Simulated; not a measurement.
**Ta2N: 7 runs along one coordinate**

System: Ta2N (P-3m1, 3 atoms in the cell).
Method: Kohn-Sham DFT of a periodic cell, LDA, all-electron LAPW, scalar-relativistic, no spin polarisation.

The 7 runs differ only in the geometry, by an even scaling of the cell at fixed fractional positions. The structure derives from a Materials Project entry.

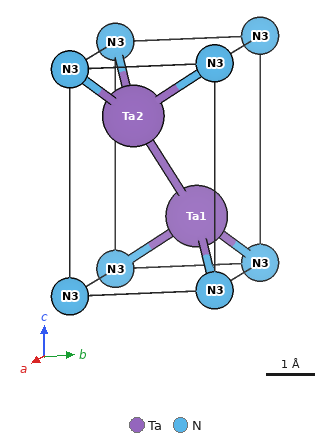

Figure 1. The structure of run 4 (ball-and-stick view of the cell of the calculation, seen slightly off an axis; atoms are numbered from 1 in the order of the input).

## Input of run 4
```yaml
crystal:
  lattice:
    - [3.112861506, 0.0, 0.0]
    - [-1.556430753, 2.6958171426, 0.0]
    - [0.0, 0.0, 4.869841]
  atoms:
    - { symbol: Ta, position: [0.3333333333, 0.6666666667, 0.254711] }
    - { symbol: Ta, position: [0.6666666667, 0.3333333333, 0.745289] }
    - { symbol: "N", position: [0.0, 0.0, 0.0] }
kpoints:
  mp_grid: { grid: [10, 10, 6] }
scf:
  occupations: { method: fermi_dirac, width: 0.05 }
hamiltonian:
  xc: lda
  pseudopotentials: { kind: all_electron, lapw: { basis_error: 0.002 } }
output:
  forces: true
  stress: true
  eigenvalues: true
```

Command:
```bash
dft run input.yaml --threads 2 --pin off --max-ram 6144MiB --backend cpu --events-out ev --progress --plain --runs-dir out
```

Lattice vectors (Å) and fractional positions of run 4:
```
   3.112862    0.000000    0.000000
  -1.556431    2.695817    0.000000
   0.000000    0.000000    4.869841
Ta  0.333333  0.666667  0.254711
Ta  0.666667  0.333333  0.745289
N   0.000000  0.000000  0.000000
```

Run 2 differs from it as follows:
```diff
-    - [3.112861506, 0.0, 0.0]
-    - [-1.556430753, 2.6958171426, 0.0]
-    - [0.0, 0.0, 4.869841]
+    - [3.0707906527, 0.0, 0.0]
+    - [-1.5353953264, 2.6593827149, 0.0]
+    - [0.0, 0.0, 4.8040242697]
```

## Results, with one run withheld

```tsv
run	volume per atom (Å³)	free energy per atom, from the lowest run given (meV)	pressure (GPa)
1	12.805	0.00	3.33
2	13.077	?	?
3	13.350	10.78	−9.19
4	13.622	31.00	−14.48
5	13.895	59.72	−19.21
6	14.167	96.05	−23.43
7	14.439	139.18	−27.21
```

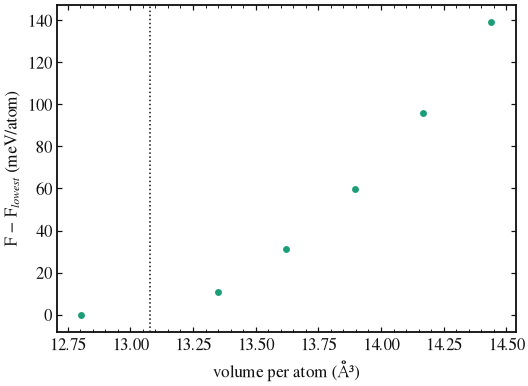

Figure 2. Free energy per atom of the runs given; the dotted line marks run 2.

Fit the runs given and predict run 2.

A cubic polynomial in V^(−2/3) (the Birch–Murnaghan form), fitted to the 6 runs given, misses them by at most 0.04 meV per atom. With x = V^(−2/3) − 0.17470 Å⁻², it reads F = 37.856 − 11590 x + 8.5301e+05 x² + 5.1307e+05 x³ (meV per atom). At run 2 it gives 0.09 meV per atom, and the run itself gives 0.07. The slope of the fit gives a pressure −dF/dV of −3.28 GPa there, and the run prints −3.27 GPa. The fit has its minimum at 12.938 Å³ per atom, where V d²F/dV² gives 313 GPa. Cell shape and fractional positions are held, so this is the stiffness under even scaling; the relaxed bulk modulus wasn't computed.

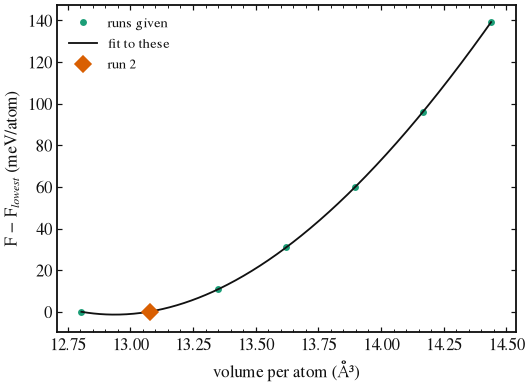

Figure 3. The fit and the withheld run.

## Output, shortened to warnings, some set-up lines, iterations and results (run 2)
```
Basis set: ecut = 347.31431334208025 eV, 591 PW (Γ), exchange–correlation at level 2
Symmetry: 12 space group operations
k-points: 72 of 600
Initial density: superposition of atomic densities (chi_scale 0.1, normalization cell, long waves kept (reshape's long-wave potential 0.07 eV rms))
[...]
SCF iter   1: F=—  HF=-850123.936201 eV  |F-HF|=—  |Δ(HF+E_count)|=         —  Δρ=9.47e-2  dr2=4.23e0  ethr=4.55e-3  ⟨swp⟩=2.0  Hψ=25066  notcnv=0
SCF iter   2: F=—  HF=-850122.378192 eV  |F-HF|=—  |Δ(HF+E_count)|=    1.56e0  Δρ=2.46e-2  dr2=2.45e-1  ethr=2.63e-4  ⟨swp⟩=2.0  Hψ=20096  notcnv=0
SCF iter   3: F=—  HF=-850122.301737 eV  |F-HF|=—  |Δ(HF+E_count)|=   7.65e-2  Δρ=2.55e-2  dr2=3.08e-1  ethr=2.63e-4  ⟨swp⟩=2.0  Hψ=12656  notcnv=0
SCF iter   4: F=—  HF=-850122.281599 eV  |F-HF|=—  |Δ(HF+E_count)|=         —  Δρ=9.17e-3  dr2=4.13e-2  ethr=2.63e-4  ⟨swp⟩=2.0  Hψ=12229  notcnv=0
SCF iter   5: F=—  HF=-850122.229701 eV  |F-HF|=—  |Δ(HF+E_count)|=   5.19e-2  Δρ=3.47e-3  dr2=4.97e-3  ethr=4.45e-5  ⟨swp⟩=2.0  Hψ=12100  notcnv=0
SCF iter   6: F=—  HF=-850122.229584 eV  |F-HF|=—  |Δ(HF+E_count)|=   1.17e-4  Δρ=1.38e-3  dr2=8.90e-4  ethr=5.35e-6  ⟨swp⟩=2.0  Hψ=12089  notcnv=0
SCF iter   7: F=—  HF=-850122.229528 eV  |F-HF|=—  |Δ(HF+E_count)|=   5.52e-5  Δρ=4.77e-4  dr2=9.90e-5  ethr=9.56e-7  ⟨swp⟩=2.0  Hψ=12089  notcnv=0
SCF iter   8: F=—  HF=-850122.229505 eV  |F-HF|=—  |Δ(HF+E_count)|=   2.38e-5  Δρ=1.07e-4  dr2=5.79e-6  ethr=1.06e-7  ⟨swp⟩=2.0  Hψ=12088  notcnv=0
SCF iter   9: F=—  HF=-850122.229502 eV  |F-HF|=—  |Δ(HF+E_count)|=   2.70e-6  Δρ=6.19e-5  dr2=2.14e-6  ethr=6.22e-9  ⟨swp⟩=2.0  Hψ=12088  notcnv=0
SCF iter  10: F=—  HF=-850122.229501 eV  |F-HF|=—  |Δ(HF+E_count)|=   5.37e-7  Δρ=1.64e-5  dr2=1.20e-7  ethr=2.30e-9  ⟨swp⟩=2.0  Hψ=12088  notcnv=0
SCF iter  11: F=-850122.229501 eV  HF=-850122.229501 eV  |F-HF|=1.44e-8  |Δ(HF+E_count)|=   1.63e-9  Δρ=4.36e-6  dr2=1.27e-8  ethr=1.29e-10  ⟨swp⟩=2.0  Hψ=12088  notcnv=0
SCF 1 converged in 11 iterations: F = -850122.229501 eV  dr2 = 1.27e-8
SCF converged after 11 iterations
Free energy (F): -850122.229501 eV
Harris-Foulkes:  -850122.229501 eV  (|F-HF|=1.44e-8)
Internal energy: -850122.216225 eV  (E = F + TS)
E sigma→0 (E₀):  -850122.222863 eV
Entropy (-TS):   -0.013276 eV (-4.425 meV/atom)
Fermi energy:    25.771506 eV
--- Per-component energies (eV) ---
  E_band       = -8782.028860
  E_kinetic    = 948536.619289
  E_xc         = -16923.081791
  E_electrostatic = -1781735.753723  (all electrons and nuclei)
  E_smearing   = -0.013276  (= −TS)
  E_closure    = 0.000000  (closes the sum)
  E_atoms      = -850088.597513  (free atoms, spherical and without spin; not in F)
  Σ components = -850122.229501   (vs F -850122.229501, Δ=0.00e0)
  Basis errors (estimates in eV, not in F): energy 7.4e-4 per atom: plane waves 6.8e-4 (3.8e-4 summed), levels above the bands 5.4e-92, relativity 1.9e-8, radial functions 6.6e-5, core shells 9.5e-7; eigenvalues (radial functions only) 5.6e-6; not estimated: angular momenta, meshes, grids; target …
--- Forces (eV/Å), atoms counted from 1 ---
  atom   1  Ta     0.00000000    -0.00000000    -0.21668003
  atom   2  Ta    -0.00000000     0.00000000     0.21668003
  atom   3  N     -0.00000000     0.00000000     0.00000000
  max |Σ_I F_I| component: 9.25e-18 eV/Å
--- Stress (GPa, compression-positive) ---
       -3.404423      -0.000000      -0.000000
       -0.000000      -3.404423      -0.000000
       -0.000000      -0.000000      -3.014180
  P = ⅓ Tr σ = -3.2743 GPa (-32.743 kbar)
```

Notes: Spin–orbit coupling is left out, which matters for Ta. The cell holds an odd number of electrons but the run has no spin polarisation.

Cost: 7 timed runs behind this (LDA single point; inputs of 3 atoms) took 31 s of wall time each, on 2 threads of Arm Neoverse V1. The hosts were shared, so the times are rough. The program was a development build.
